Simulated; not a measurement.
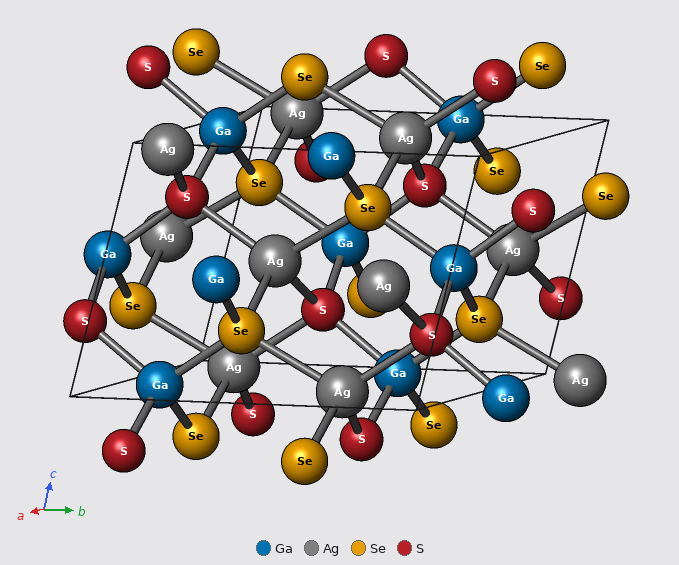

The image is a ball-and-stick drawing of a crystal, viewed slightly off an axis. The conventional unit cell is outlined; an atom on or near a face, edge or corner is repeated at each equivalent position. Bonded atoms from the next cells complete the picture.

GaAgSeS, space group Cc (No. 9), a = 8.309 Å, b = 8.326 Å, c = 6.714 Å, α = 90.00°, β = 127.26°, γ = 90.00°. Provenance: a structure listed in the Materials Project. Earlier steps of the study, as a rule a relaxation of our own, may have changed the cell and positions, so they can lie some per cent off the listed ones. A calculation with the program used it as input.

This one geometry was computed with an electronic-structure code (DFT, plane waves, PAW) at five levels of theory: PBE with spin-orbit coupling, HSE06, r2SCAN, PBE0 and PBE. It was relaxed beforehand with r2SCAN.

### Which level gives the highest pressure at this volume, and what does that say about its equilibrium volume?

Highest: PBE with spin-orbit coupling (2.0 GPa) and PBE (2.0 GPa), which points to the largest equilibrium volume. Lowest, with the smallest volume: r2SCAN (0.0 GPa) and PBE0 (0.5 GPa). Levels within 0.5 GPa of each other can't be told apart.

### How does the band gap change with the level of theory?

PBE with spin-orbit coupling: a gap of 0.70 eV, direct; PBE: a gap of 0.72 eV, direct; r2SCAN: a gap of 1.19 eV, direct; HSE06: a gap of 1.80 eV, direct; PBE0: a gap of 2.43 eV, direct.

### Collect the results in a table.

| level | cutoff (eV) | k-mesh of the run's cell | gap (eV) | pressure (GPa) |
| --- | --- | --- | --- | --- |
| PBE with spin-orbit coupling | 420 | 6×6×6 | 0.70 | 2.0 |
| HSE06 | 420 | 4×4×4 | 1.80 | 0.6 |
| r2SCAN | 500 | 6×6×6 | 1.19 | 0.0 |
| PBE0 | 420 | 4×4×4 | 2.43 | 0.5 |
| PBE | 420 | 6×6×6 | 0.72 | 2.0 |

Gaps are taken on the k-mesh, the band path or extra points of each run.

Timing: 5 timed runs behind this (inputs of 8 atoms) took 34 s to 5.5 min of wall time each (median 3.7 min), on 4 threads of Arm Neoverse V1. Of these: PBE band structure, 34 s; r2SCAN single point, 48 s; PBE0 single point, 5.2 min; HSE06 single point, 5.5 min. Launch command: `dft run input.yaml --threads 4 --pin off --max-ram 5529MiB --backend cpu --events-out ev --progress --plain --runs-dir out`. The times give a sense of scale, and aren't a controlled comparison. The hosts were shared with other jobs. The program was a development build.
